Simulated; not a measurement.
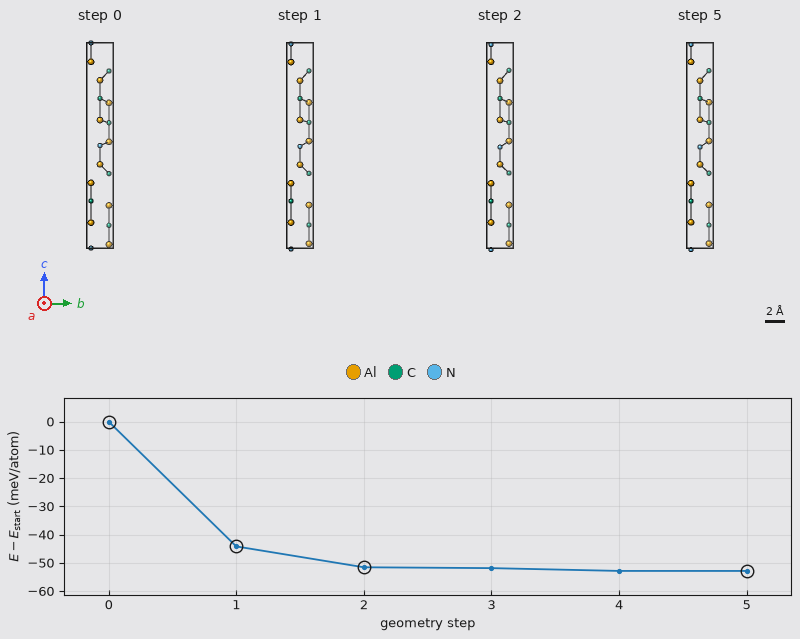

Frames of a relaxation of a crystal of Al$_{5}$C$_{3}$N (set up in P6_3mc), marked on the history of the run. The picture is a ball-and-stick view of the cell of the calculation (origin shifted), seen along the a axis.

All numbers below come from DFT, PBE, plane-wave PAW, default files, scalar-relativistic. (plane-wave cutoff 420 eV; k-point mesh 10 × 10 × 2; occupations fermi dirac; smearing width 0.02 eV; no spin polarisation; atoms relaxed in a fixed cell; force threshold 0.02 eV/Å; at most 60 steps)

Describe the path.

Answer. After 5 geometry steps the energy has fallen by 52.9 meV per atom. The largest force component goes from 3.2 to 0.0092 eV/Å. The largest moves, 0.16 Å, are those of N atoms. Largest moves by element: N 0.16 Å, Al 0.09 Å, C 0.04 Å. The cell stays as it was. Near-neighbour distances that change, for instance: Al–N 1.994 → 1.844 Å, Al–C 2.015 → 1.946 Å, Al–N 1.934 → 1.998 Å, Al–C 2.297 → 2.236 Å. Among the angles between lasting bonds that change: Al–N–Al 101.6° → 108.6°, C–Al–N 101.6° → 108.6°, Al–N–Al 116.0° → 110.4°. The space group stays P6_3mc (No. 186). From step 0 to 1: N atoms move most (0.10 Å), energy −44.2 meV per atom. From step 1 to 2: N atoms move most (0.07 Å), energy −7.4 meV per atom. From step 2 to 5: C atoms move most (0.03 Å), energy −1.3 meV per atom.

```csv
step,"E − E(0), meV/atom","largest force component, eV/Å"
0,0.00,3.1777
1,-44.18,1.4114
2,-51.56,0.4479
3,-51.86,0.3811
4,-52.85,0.0431
5,-52.86,0.0092
```

Timing: the run behind this (18 atoms in its input) took 74 s of wall time on one thread of Intel Xeon Platinum 8488C (Sapphire Rapids), with a peak memory of 0.64 GiB. Command: `dft run input.yaml --threads 1 --pin off --max-ram 3072MiB --backend cpu --events-out ev --progress --plain --runs-dir out`. The host was shared with other jobs. The program was a development build.
